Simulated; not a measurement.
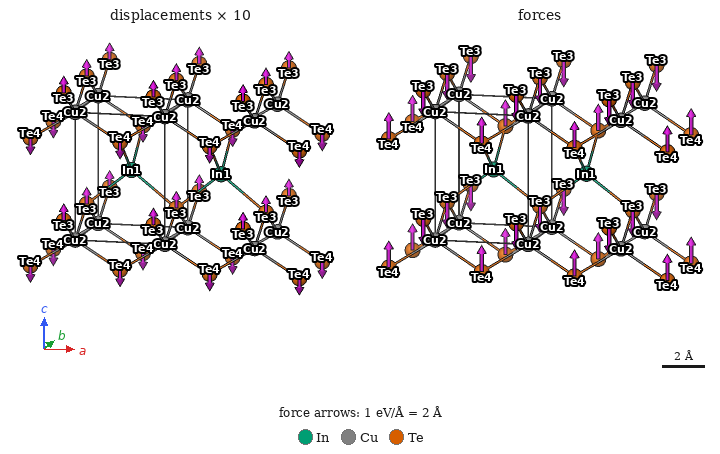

Left: a symmetric starting cell of InCuTe2, with purple arrows for the displacements applied to it (without the part that the change of the cell carries along). Right: the displaced structure with the computed forces. Besides, the cell is strained by +0.6 % along c and +3.6 % across it (volume +7.9 %). Style: ball-and-stick. Shown: the cell of the calculation, repeated 2 × 1 × 1 with one cell outlined, slightly off an axis.

Method: DFT PBEsol, scalar-relativistic, plane waves, PAW. Settings: plane-wave cutoff 420 eV; k-point mesh 10 × 10 × 8; occupations gaussian; smearing width 0.1 eV; no spin polarisation.

Describe the distortion and the response.

The Te atoms are displaced by 0.09 Å relative to the cell: Te4 0.09 Å along −c. No relaxation follows. The starting cell wasn't computed here and needn't be at equilibrium, so the pressure needn't be due to the change alone. The pressure is −3.7 GPa (not all of it need come from the change, since the unchanged cell can be under pressure at this level too). The principal stresses (compression positive) are −2.8 GPa along c and −4.1 GPa across it. The largest forces, 0.66 eV/Å, act on Te3 and Te4; on Te3 it points along −c. The forces point straight back along the displacements (cosine −1.00). Among the bonded contacts that change: Cu–Te 2.589 → 2.705 Å, In–Te 2.825 → 2.842 Å. The space group stays P-4m2 (No. 115).

The PBEsol single point behind this (4 atoms in its input) took 30 s of wall time on one thread (processor not recorded). Launch command: `dft run input.yaml --threads 1 --pin off --max-ram 1331MiB --backend cpu --events-out ev --progress --plain --runs-dir out`. The program was a development build.
